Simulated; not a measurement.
Gd2Mo2C3

```yaml
crystal:
  lattice:
    - [-11.89274, 0.00000, 0.04138]
    - [0.00000, 3.36351, 0.00000]
    - [2.28187, 0.00000, -5.29802]
  atoms:
    - { symbol: Gd, position: [0.60845, 0.00000, 0.81882] }
    - { symbol: Gd, position: [0.10845, 0.50000, 0.81882] }
    - { symbol: Gd, position: [0.89155, 0.50000, 0.18118] }
    - { symbol: Gd, position: [0.39155, 0.00000, 0.18118] }
    - { symbol: Mo, position: [0.84175, 0.00000, 0.67576] }
    - { symbol: Mo, position: [0.34175, 0.50000, 0.67576] }
    - { symbol: Mo, position: [0.65825, 0.50000, 0.32424] }
    - { symbol: Mo, position: [0.15825, 0.00000, 0.32424] }
    - { symbol: C, position: [0.74984, 0.00000, 0.26949] }
    - { symbol: C, position: [0.24984, 0.50000, 0.26949] }
    - { symbol: C, position: [0.75016, 0.50000, 0.73051] }
    - { symbol: C, position: [0.25016, 0.00000, 0.73051] }
    - { symbol: C, position: [0.50000, 0.50000, 0.00000] }
    - { symbol: C, position: [0.00000, 0.00000, 0.00000] }
```

Space group C2/m; started from the Gd2Mo2C3 prototype; spin-polarised.

These are results of DFT r2SCAN, scalar-relativistic, plane waves, PAW, not measurements.

> What can the converged valence pseudo-density, electron localisation function and spin density tell about the bonding?

Mo–C (2.06 Å): the density is about 0.86 e/Å³ at the midpoint; the ELF peaks at about 0.80 in the valence shell of C, 0.6 Å from its nucleus, and is about 0.30 at the midpoint.
Gd–C (2.47 Å): the density is about 0.38 e/Å³ at the midpoint; the ELF peaks at about 0.80 in the valence shell of C, 0.7 Å from its nucleus, and drops to about 0.15 between the two atoms; no shared electron pair shows on this line.
Mo–C (2.16 Å): the density is about 0.68 e/Å³ at the midpoint; the ELF peaks at about 0.75 in the valence shell of C, 0.6 Å from its nucleus, and is about 0.25 at the midpoint.
The spin density sits on Gd: +6.9 μB (×2) and −6.9 μB (×2) in one cell of 14 atoms: antiferromagnetic in this solution, which needn't be the ground state, with nearest magnetic neighbours parallel and the sign changing further off. The cell of the calculation (7 atoms) carries 0.0 μB of net spin moment.

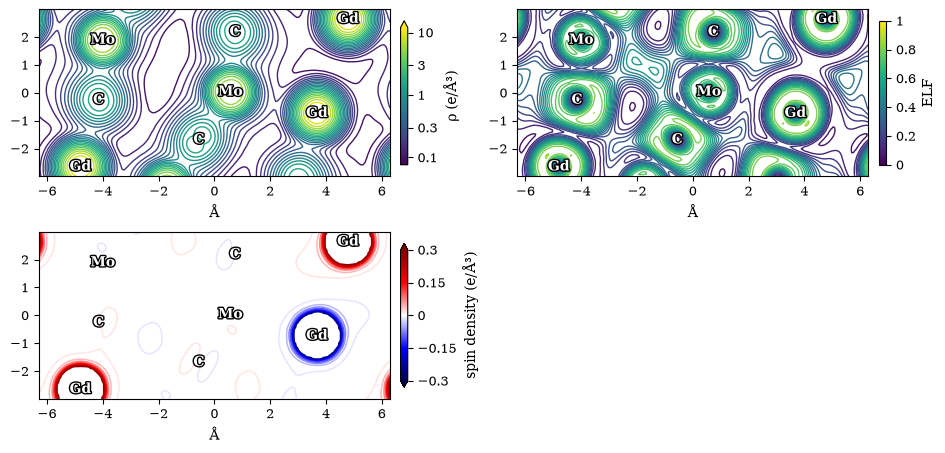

Computed valence pseudo-density, electron localisation function and spin density on the (010) plane of the cell of the magnetic structure, in this order. 

Core electrons are frozen (PAW), and the valence fields are smoothed inside the atomic spheres.

The r2SCAN single point behind this (7 atoms in its input) needed 6.8 min on 4 threads of Arm Neoverse N1, with a peak memory of 2.3 GiB. Launch command: `dft run input.yaml --threads 4 --pin off --max-ram 8192MiB --backend cpu --events-out ev --progress --plain --runs-dir out`. The host was shared with other jobs. The program was a development build.
